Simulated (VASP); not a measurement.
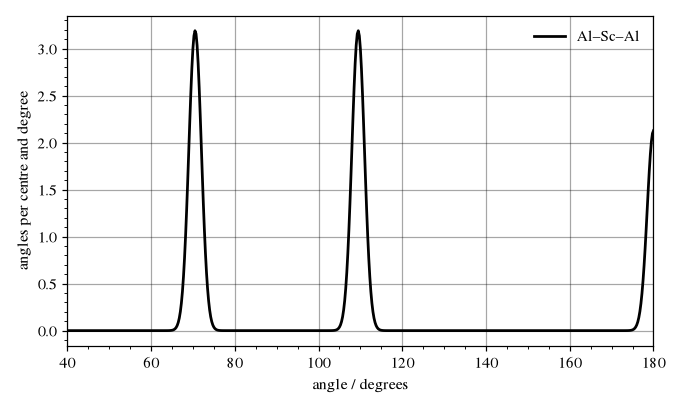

Bond-angle distributions computed from the structure of ScAl; each angle is a Gaussian of σ = 1.5°. Bonds counted: Al–Sc up to 3.27 Å. Basis of the simulation: a cell listed in the Materials Project, as set up for an electronic-structure calculation.

**Where do the angles cluster?**

Al–Sc–Al: 71° (12 per centre); 109° (12 per centre); 180° (4 per centre)

**What coordination geometry do the angles point to, counting the bonds named above alone?**

Sc has 8 Al neighbours in a cubic arrangement.

The structure has space group Pm-3m (No. 221); other forms of this composition would give other results.

Time and hardware: the PBE single point behind this (2 atoms in its input) took 18 s of wall time on one MPI rank of Intel Xeon Platinum 8488C (Sapphire Rapids). The host was shared, so the time is rough.
